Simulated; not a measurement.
**Single-point calculation of YCd₂₃Te₂₄ (part 3 of 3)**

YCd₂₃Te₂₄ (defect cell, 48 atoms in the cell); DFT PBE, scalar-relativistic, plane waves, PAW, spin-polarised; cutoff 420 eV, 1×1×1 k-mesh, Gaussian smearing of 0.05 eV, collinear spins. The structure derives from a Materials Project entry.

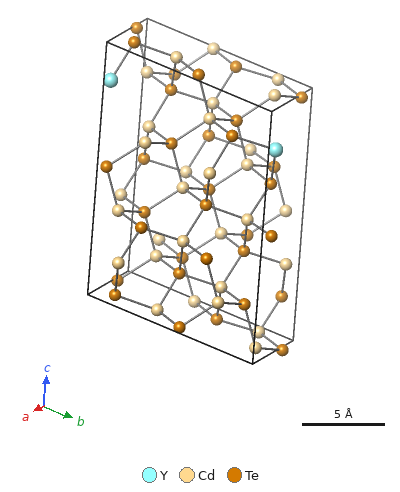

**Figure 1.** The structure (ball-and-stick view of the cell of the calculation, seen slightly off an axis).

### What the program printed, continued
```
  k-point 0 ↓: bands = ["-95.0966", "-95.0937", "-95.0896", "-95.0894", "-95.0873", "-95.0869", "-95.0804", "-95.0803", "-95.0740", "-95.0736", ... 304 levels left out ..., "-0.9216", "-0.9215", "-0.9159", "-0.9140", "-0.9104", "-0.9097", "-0.9080", "-0.9066", "-0.9000", "-0.8992", "-0.8973", "-0.8915", "-0.8853", "-0.8830", "-0.8821", "-0.8814", "-0.8778", "-0.8755", "-0.8650", "-0.8629", "-0.8573", "-0.8471", "-0.7962", "-0.7749", "-0.7676", "-0.7475", "-0.7357", "-0.7333", "-0.6586",
      "-0.6356", "-0.6104", "-0.5669", "-0.5605", "-0.5370", "-0.5230", "-0.5087", "-0.5017", "-0.4707", "-0.4425", "-0.4389", "-0.4239", "2.7658", "2.7852", "2.8040", "2.8257", "2.8386", "2.9203", "2.9718", "3.0515", "3.1445", "3.1533", "3.1583", "3.3071", "3.4142", "3.5361", "3.5418", "3.6032", "3.6152", "3.6398", "3.6592", "3.6646", "4.1451", "4.1611", "4.1708", "4.3644", "4.4440", "4.5711", "4.5769", "4.7181",
      "5.0961", "5.1118", "5.1180", "5.1439", "5.2360", "5.2396", "5.2875", "5.2991", "5.3543", "5.3699", "5.4411", "5.4762", "5.5505", "5.5730", "5.5856", "5.6075", "5.6322", "5.6417", "5.6466", "5.6531", "5.6721", "5.6752", "5.6831", "5.6910", "5.6985", "5.7244", "5.7370", "5.7759", "5.7903", "5.7995", "5.8115", "5.8210", "5.8366", "5.8783", "6.1507", "6.2104", "6.2240", "6.2316", "6.2635", "6.2797",
      "6.3473", "6.8640", "6.9100", "6.9261", "7.7485", "8.6341", "8.9026", "8.9126", "9.0392", "9.1420", "9.3467", "9.4766", "9.5021", "9.6097", "9.6303", "9.6709", "9.7661", "9.8703", "9.9042", "10.0427", "10.1023", "10.1162", "10.1544", "10.1775", "10.2224", "10.2334", "10.3267", "10.3962", "10.5960", "10.6274", "10.7203", "10.8821", "10.9263", "11.0426", "11.0481", "11.0557", "11.0642", "11.1311", "11.1325", "11.1958",
      "11.2499", "11.2594", "11.2728", "11.2967", "11.3153", "11.3862", "11.4614", "11.4616", "11.6019", "11.6436", "11.6525", "11.7438", "11.7444", "11.8485", "12.0839", "12.2788", "12.3344", "12.3583", "12.3707", "12.3922", "12.4135", "12.4508", "12.4668", "12.5193", "12.5834", "12.6004", "12.6642", "12.6792", "12.7993", "12.8651", "12.9020", "13.2321", "13.2742", "13.2905", "13.2915", "13.2963", "13.3034", "13.3129", "13.3257", "13.3430",
      "13.3674", "13.3886", "13.4144", "13.4359", "13.4792", "13.5003", "13.5863", "13.6095", "13.6423", "13.6975", "13.7273"]
--- Löwdin populations: 48 sites ---
  site symbol       q [e]    m [muB]
     0      Y     10.3203     0.0000
     1     Cd     18.8794     0.0000
     2     Cd     18.8768     0.0000
     3     Cd     18.8748     0.0000
     4     Cd     18.8727     0.0000
     5     Cd     18.8763     0.0000
     6     Cd     18.8748     0.0000
     7     Cd     18.8748     0.0000
     8     Cd     18.8729     0.0000
     9     Cd     18.8762     0.0000
    10     Cd     18.8749     0.0000
    11     Cd     18.8769     0.0000
    12     Cd     18.8791     0.0000
    13     Cd     18.8763     0.0000
    14     Cd     18.8788     0.0000
    15     Cd     18.8778     0.0000
    16     Cd     18.8776     0.0000
    17     Cd     18.8763     0.0000
    18     Cd     18.8765     0.0000
    19     Cd     18.8765     0.0000
    20     Cd     18.8776     0.0000
    21     Cd     18.8763     0.0000
    22     Cd     18.8778     0.0000
    23     Cd     18.8788     0.0000
    24     Te     16.7729     0.0000
    25     Te     16.9190     0.0000
    26     Te     16.9205     0.0000
    27     Te     16.9222     0.0000
    28     Te     16.9264     0.0000
    29     Te     16.9248     0.0000
    30     Te     16.9279     0.0000
    31     Te     16.9279     0.0000
    32     Te     16.9264     0.0000
    33     Te     16.9247     0.0000
    34     Te     16.9221     0.0000
    35     Te     16.9205     0.0000
    36     Te     16.9227     0.0000
    37     Te     16.7672     0.0000
    38     Te     16.9199     0.0000
    39     Te     16.7713     0.0000
    40     Te     16.9226     0.0000
    41     Te     16.9265     0.0000
    42     Te     16.9245     0.0000
    43     Te     16.9244     0.0000
    44     Te     16.9226     0.0000
    45     Te     16.9264     0.0000
    46     Te     16.7701     0.0000
    47     Te     16.9199     0.0000
  spilling = 0.005809 (of n_electrons = 855.000000)
--- Bader charges: 48 sites ---
  site symbol  charge [e]  shift [e]    m [muB]
     0      Y      1.7421     0.0000     0.0000
     1     Cd      0.5134     0.0007     0.0000
     2     Cd      0.5108     0.0008     0.0000
     3     Cd      0.5130     0.0008     0.0000
     4     Cd      0.5115     0.0008     0.0000
     5     Cd      0.5107     0.0008     0.0000
     6     Cd      0.5135     0.0008     0.0000
     7     Cd      0.5135     0.0008     0.0000
     8     Cd      0.5115     0.0008     0.0000
     9     Cd      0.5108     0.0008     0.0000
    10     Cd      0.5130     0.0008     0.0000
    11     Cd      0.5111     0.0008     0.0000
    12     Cd      0.5136     0.0007     0.0000
    13     Cd      0.5116     0.0008     0.0000
    14     Cd      0.5130     0.0007     0.0000
    15     Cd      0.5123     0.0008     0.0000
    16     Cd      0.5119     0.0008     0.0000
    17     Cd      0.5122     0.0008     0.0000
    18     Cd      0.5120     0.0008     0.0000
    19     Cd      0.5120     0.0008     0.0000
    20     Cd      0.5119     0.0008     0.0000
    21     Cd      0.5122     0.0008     0.0000
    22     Cd      0.5124     0.0008     0.0000
    23     Cd      0.5131     0.0007     0.0000
    24     Te     -0.7779     0.0002     0.0000
    25     Te     -0.5334     0.0008     0.0000
    26     Te     -0.5190     0.0008     0.0000
    27     Te     -0.5201     0.0008     0.0000
    28     Te     -0.5206     0.0009     0.0000
    29     Te     -0.5216     0.0008     0.0000
    30     Te     -0.5222     0.0009     0.0000
    31     Te     -0.5223     0.0009     0.0000
    32     Te     -0.5205     0.0008     0.0000
    33     Te     -0.5214     0.0008     0.0000
    34     Te     -0.5200     0.0008     0.0000
    35     Te     -0.5189     0.0008     0.0000
    36     Te     -0.5238     0.0008     0.0000
    37     Te     -0.7710     0.0002     0.0000
    38     Te     -0.5164     0.0008     0.0000
    39     Te     -0.7782     0.0002     0.0000
    40     Te     -0.5220     0.0008     0.0000
    41     Te     -0.5198     0.0009     0.0000
    42     Te     -0.5187     0.0008     0.0000
    43     Te     -0.5185     0.0009     0.0000
    44     Te     -0.5219     0.0008     0.0000
    45     Te     -0.5197     0.0009     0.0000
    46     Te     -0.7787     0.0002     0.0000
    47     Te     -0.5164     0.0008     0.0000
  estimated error of the sums over rays = 4.2e-4 e
```

### Key numbers

| quantity | value |
| --- | --- |
| outcome | converged |
| electrons treated | 855 |
| free energy | −361242.8193 eV |
| Fermi energy | 7.749 eV |
| gap on the k-point mesh | none (metallic) |
| net moment of the cell | 0.00 μB |
| integrated absolute moment | 0.00 μB |
| largest force (length of the vector) | 0.023 eV/Å |
| hardware | 8 threads of Arm Neoverse N1, 98 GiB of memory available, shared host |
| wall time | 4.7 min (CPU time 37 min) |
| peak memory | 4.4 GiB |

### Remarks

Warnings of the run: starting moments were lost or changed. The k-point mesh may be coarse for a cell of this size, so the results may not be converged.
